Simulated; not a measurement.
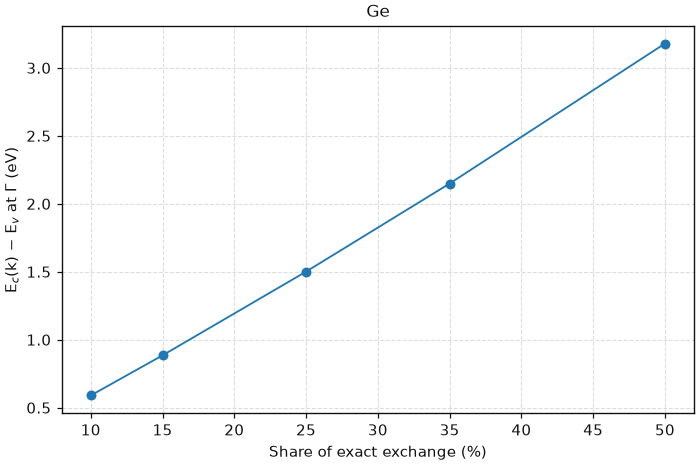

Lowest conduction level at Γ, counted from the valence-band top at Γ.

System: diamond-type Ge, space group Fd-3m (No. 227), 2 atoms in the primitive cell; cubic a = 5.658 Å. The share of exact exchange is varied in an unscreened hybrid of PBE base. Method: built-in PAW, no spin polarisation, no spin-orbit coupling, 5×5×5 k mesh, 420 eV cutoff.

How does this level move from 10 % to 50 %?

Answer. Γ rises by 2.59 eV.

How fast does it move with the share?

Answer. A straight line has a slope of +0.65 at Γ (eV for each 10 % of exact exchange). The points bend away from straight lines by up to 0.03 eV, so these are means over the range.

The values:
| exact exchange | Γ (eV) |
| --- | --- |
| 10 % | 0.59 |
| 15 % | 0.89 |
| 25 % | 1.50 |
| 35 % | 2.15 |
| 50 % | 3.18 |

The smallest gap over all k points computed is 0.59, 0.89, 1.50, 2.09 and 2.95 eV in turn; it lies up to 0.22 eV under the lowest value plotted. Spin-orbit coupling is left out, which matters for Ge. The k mesh is thin for exact exchange. The PAW data sets were made with another functional. 10 %, 15 % and 25 %: measured Ge has an indirect gap, with the conduction bottom at L. Shares of exact exchange of 40 % or more usually overstate gaps. A mesh with an odd division misses points of the zone boundary, where a smaller gap can lie.

Cost: 5 timed runs behind this (inputs of 2 atoms) took 11 to 14 s of wall time each (median 12 s), on 2 threads of Arm Neoverse V2. Launch command: `dft run input.yaml --threads 2 --pin off --max-ram 5632MiB --backend cpu --events-out ev --progress --plain --runs-dir out`. The hosts were shared with other jobs. The program was a development build.
